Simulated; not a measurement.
CuPt₃

The calculation's input:

```
crystal:
  lattice:
    - [3.8773024478, 0.0, 0.0]
    - [0.0, 3.8773024478, 0.0]
    - [0.0, 0.0, 3.8773024478]
  atoms:
    - { symbol: Cu, position: [0.0, 0.0, 0.0] }
    - { symbol: Pt, position: [0.0, 0.5, 0.5] }
    - { symbol: Pt, position: [0.5, 0.0, 0.5] }
    - { symbol: Pt, position: [0.5, 0.5, 0.0] }
basis:
  ecutwfc: 420
kpoints:
  mp_grid: { grid: [12, 12, 12] }
hamiltonian:
  xc: pbesol
scf:
  occupations: { method: gaussian, width: 0.1 }
output:
  forces: true
  stress: true
  eigenvalues: true
  write_density: true
  write_potential: true
  elf: true
  volumetric_format: npy
relax:
  adjacent_minimum: "off"
  f_tol: 0.01
  max_steps: 60
  cell: { stress_tol: 0.1 }
```

Run with:

```sh
dft run input.yaml --threads 1 --pin off --max-ram 2560MiB --backend cpu --events-out ev --progress --plain --runs-dir out
```

Below, planes, directions and counts refer to the conventional cell (a = 3.84 Å, b = 3.84 Å, c = 3.84 Å, α = 90.00°, β = 90.00°, γ = 90.00°).

The fields are those of the run's last geometry, not of the input's.

Space group Pm-3m; computed without spin polarisation.

Method: DFT PBEsol, scalar-relativistic, plane waves, PAW.

> Predict the valence pseudo-density and electron localisation function between the atoms.

Cu–Pt (2.72 Å): ρ is about 0.31 e/Å³ halfway; the ELF is about 0.25 at the midpoint: no shared electron pair shows on this line.

> Metal or insulator at this level of theory?

It has no gap at the Fermi level at this level of theory.

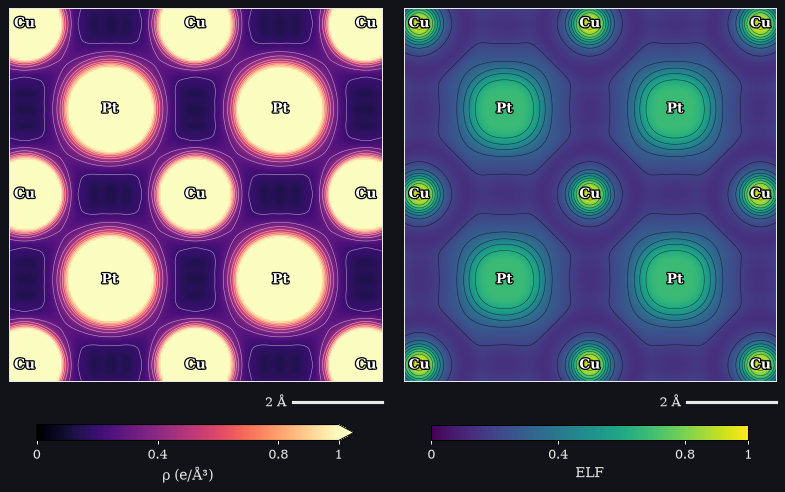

Computed valence pseudo-density and electron localisation function on the (001) plane of the conventional cell, in this order. 

Core electrons are frozen (PAW), and the valence fields are smoothed inside the atomic spheres.

Run time: the PBEsol cell relaxation behind this (4 atoms in its input) needed 58 s of wall time on one thread of Arm Neoverse V2, with a peak memory of 0.45 GiB. The host was shared, so the time is rough. The program was a development build.
